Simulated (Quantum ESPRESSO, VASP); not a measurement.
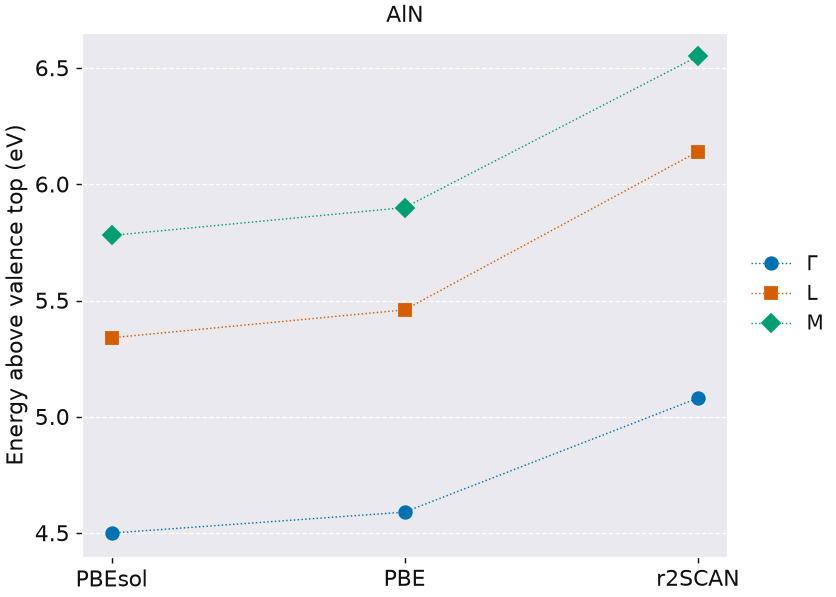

Lowest conduction level at each named k point, counted from the valence-band top at Γ, by several methods on one cell of wurtzite AlN, space group P6_3mc, 4 atoms in the cell; a = 3.071 Å, c = 4.914 Å (hexagonal axes). All runs are without spin-orbit coupling and carry no moments. The cell is at 13 GPa in PBE.

Q: How do the methods rank at Γ?

A: From low to high: PBEsol 4.50, PBE 4.59, r2SCAN 5.08 eV. Too close to rank are PBEsol against PBE (different programs, potentials and cutoffs).

Q: Do the methods agree on which of these conduction levels is lowest?

A: Yes: all put it at Γ.

| method | program | Γ (eV) | L (eV) | M (eV) |
| --- | --- | --- | --- | --- |
| PBEsol | Quantum ESPRESSO | 4.50 | 5.34 | 5.78 |
| PBE | VASP | 4.59 | 5.46 | 5.90 |
| r2SCAN | Quantum ESPRESSO | 5.08 | 6.14 | 6.55 |

Settings. PBEsol: PseudoDojo 0.4.1 SR PBEsol standard, 10×10×6 k mesh, 1143 eV cutoff, Fermi-Dirac smearing of 0.05 eV (Quantum ESPRESSO). PBE: VASP PAW PBE potentials, release 64 (Al, N), 10×10×6 k mesh, 520 eV cutoff, Fermi-Dirac smearing of 0.05 eV (VASP 6.6.1). r2SCAN: SG15 PBE 1.2, 6×6×4 k mesh, 1197 eV cutoff, Fermi-Dirac smearing of 0.05 eV (Quantum ESPRESSO).

These are three of the 4 methods that were run on this cell. The runs come from different programs and meshes, which adds differences of its own. LDA, GGA and most meta-GGA functionals understate gaps. r2SCAN: the potentials were made for another functional.

Wall times: PBEsol single point in Quantum ESPRESSO, 53 s on one thread of Intel Xeon Platinum 8488C (Sapphire Rapids); r2SCAN single point in Quantum ESPRESSO, 2.2 min on 2 MPI ranks of Arm Neoverse V2. Each time covers all that its run computed. The hosts were shared with other jobs, which can slow a run. The version of Quantum ESPRESSO was 7.5.
